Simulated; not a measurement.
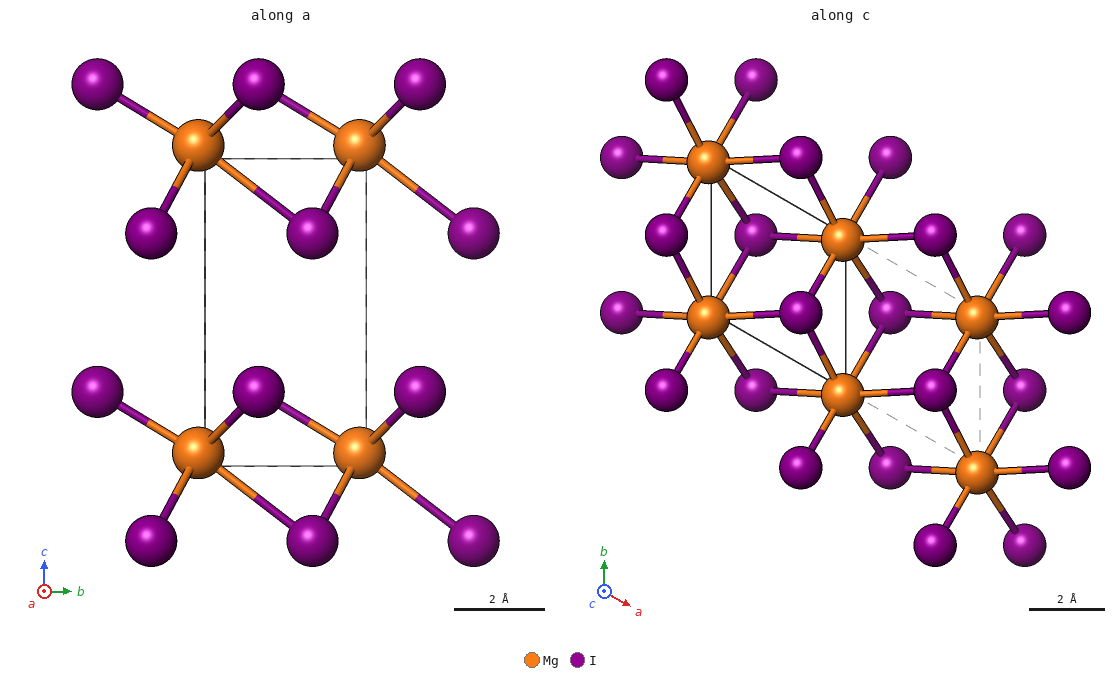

This ball-and-stick model is shown along the a axis and along the c axis. The solid frame is a single simulation cell within a 2×1×1 block. Some atoms of the next cells are drawn as well.

The program read this input:
```yaml
crystal:
  lattice:
    - [4.1537001214, 0.0, 0.0]
    - [-2.0768500607, 3.5972098248, 0.0]
    - [0.0, 0.0, 6.862]
  atoms:
    - { symbol: Mg, position: [-0.0208494927, -0.0416989854, 0.0437190324] }
    - { symbol: I, position: [0.3333333333, 0.6666666667, 0.75763] }
    - { symbol: I, position: [0.6666666667, 0.3333333333, 0.24237] }
basis:
  ecutwfc: 420
kpoints:
  mp_grid: { grid: [6, 6, 4] }
hamiltonian:
  xc: pbesol
scf:
  occupations: { method: gaussian, width: 0.05 }
output:
  forces: true
  stress: true
  eigenvalues: true
  write_density: true
  write_potential: true
  elf: true
  volumetric_format: npy
```
Run as:
```sh
dft run input.yaml --threads 1 --pin off --max-ram 2560MiB --backend cpu --events-out ev --progress --plain --runs-dir out
```

Calculation details: DFT PBEsol, scalar-relativistic, plane waves, PAW; plane waves to 420 eV, k-grid 6×6×4, Gaussian smearing of 0.05 eV, no spin polarisation.

### Classify it as metallic or gapped, with the value.

A semiconductor at this level, with a gap of 2.79 eV on the k-mesh (the true edges may lie between mesh points, so the gap can be somewhat smaller).

### Would the cell expand or shrink if it could?

The computed pressure is 0.7 GPa (compressed: it would expand). The stress isn't hydrostatic: its largest component is 2.1 GPa in size.

Its origin is a measured structure from the Crystallography Open Database. The cell was then strained or its atoms displaced on purpose. It was the input of a calculation with the program.

At this level of theory the run's own cell isn't at rest (forces up to 1.8 eV/Å), so its distances can differ from those at equilibrium, the more so the softer the solid.

Time and hardware: the PBEsol single point behind this (3 atoms in its input) took 17 s on one thread of Arm Neoverse V1, with a peak memory of 0.37 GiB. The host was shared, and the program was a development build.
